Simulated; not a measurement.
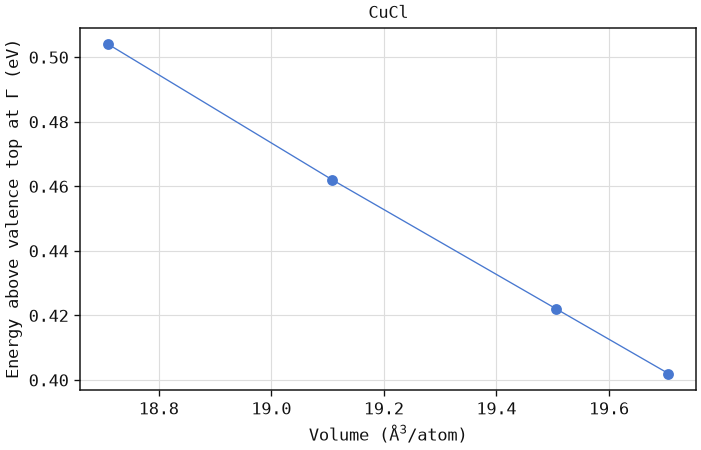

Lowest conduction level at Γ, counted from the valence-band top at Γ.

System: zincblende CuCl, space group F-43m (No. 216), 2 atoms in the primitive cell. The cell is scaled uniformly. Computed with an electronic-structure code: LDA, built-in PAW set, no spin polarisation, no spin-orbit coupling, 13×13×13 k mesh, 420 eV cutoff, Fermi-Dirac smearing of 0.05 eV.

How does this level move from 18.71 Å³/atom to 19.71 Å³/atom?

Answer. Γ falls by 0.10 eV.

What is the deformation potential dE/d ln V?

Answer. A straight line against ln V has a slope of −2.0 eV at Γ.

The values:
| volume | Γ (eV) | pressure (GPa) |
| --- | --- | --- |
| 18.71 Å³/atom | 0.50 | −3.7 |
| 19.11 Å³/atom | 0.46 | −4.8 |
| 19.51 Å³/atom | 0.42 | −5.8 |
| 19.71 Å³/atom | 0.40 | −6.2 |

The PAW data sets were made with another functional. LDA, GGA and most meta-GGA functionals understate gaps.

Time and hardware: 4 timed runs behind this (inputs of 2 atoms) took 3.1 to 5.7 s of wall time each, on one thread of Arm Neoverse V2 or Intel Xeon 6975P-C (Granite Rapids). The hosts were shared, and the program was a development build.
